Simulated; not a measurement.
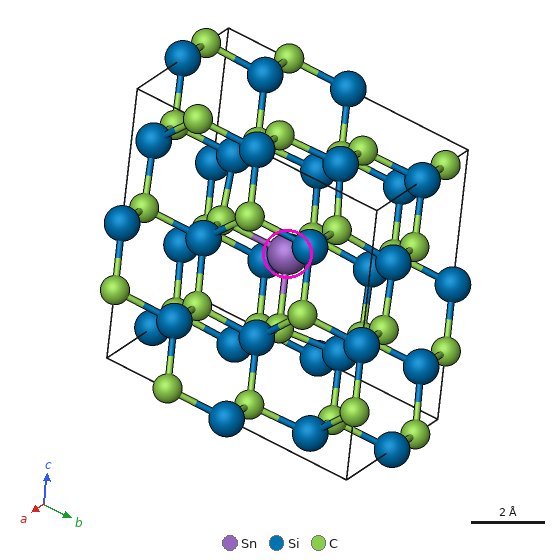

Ball-and-stick drawing of the structure, looking slightly off an axis. The frame is the supercell; atoms at its boundary are shown with their periodic copies. The host is SiC, in a cell of 32 sites, and the cell is neutral. A ring marks the defect's site.

Q: Describe the defect.

A: Tin on a silicon site (a substitutional impurity). It is bonded to four C in a tetrahedral arrangement at about 2.1 Å.

The atoms were relaxed in the host's cell with the program, DFT PBEsol, scalar-relativistic, plane waves, PAW.

Time and hardware: the PBEsol relaxation behind this (32 atoms in its input) took 8 s of wall time on 8 threads of Arm Neoverse V1, with a peak memory of 0.72 GiB. The machine was shared with other jobs. The program was a development build.
